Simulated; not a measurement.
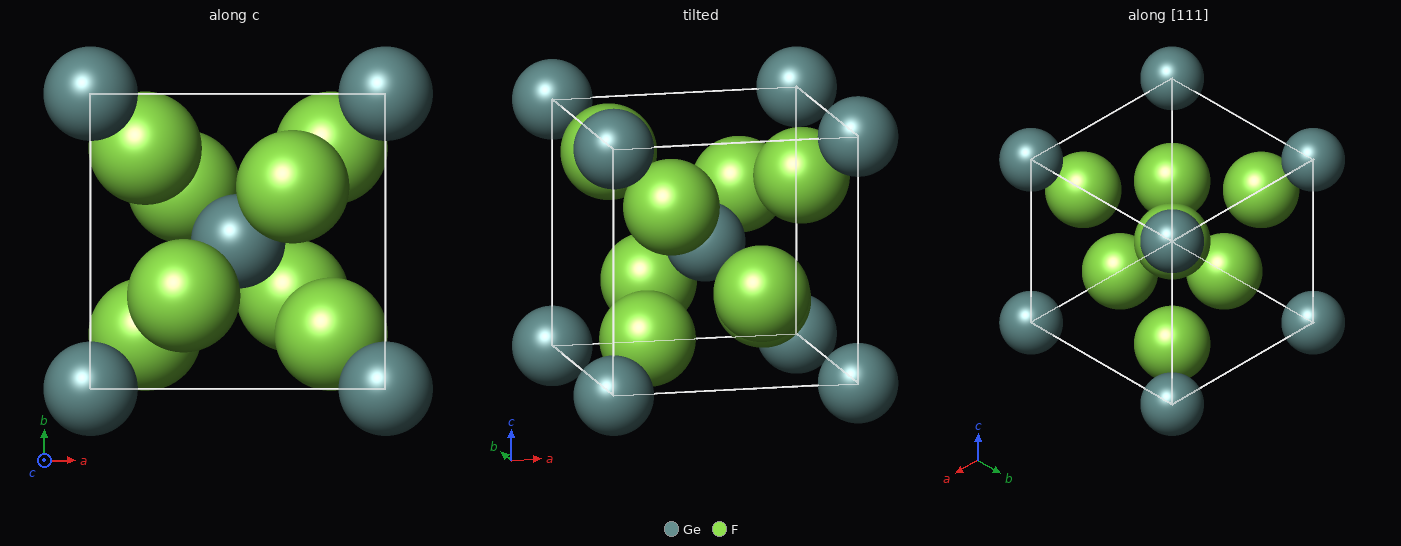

An orthographic space-filling view of the structure, along the c axis, slightly off an axis and along [111]. The lines enclose the conventional unit cell; boundary atoms appear with their images.

Question: Which compound is drawn?

Answer: GeF4. The cell holds 2 Ge, 8 F, counting shared atoms by their share.

Question: What kind of lattice is this?

Answer: Body-centred cubic.

Question: What space-group symmetry does the structure have?

Answer: I-43m (No. 217), with Ge on 2a and F on 8c.

The cell started as a structure listed in the Materials Project. Earlier steps of the study may have refined or changed the cell and positions. It went into a calculation with the program.

Timing: the PBE+D3(BJ) single point behind this (5 atoms in its input) took 1.3 s on one thread of Arm Neoverse V2, with a peak memory of 0.3 GiB. The host was shared with other jobs. The program was a development build.
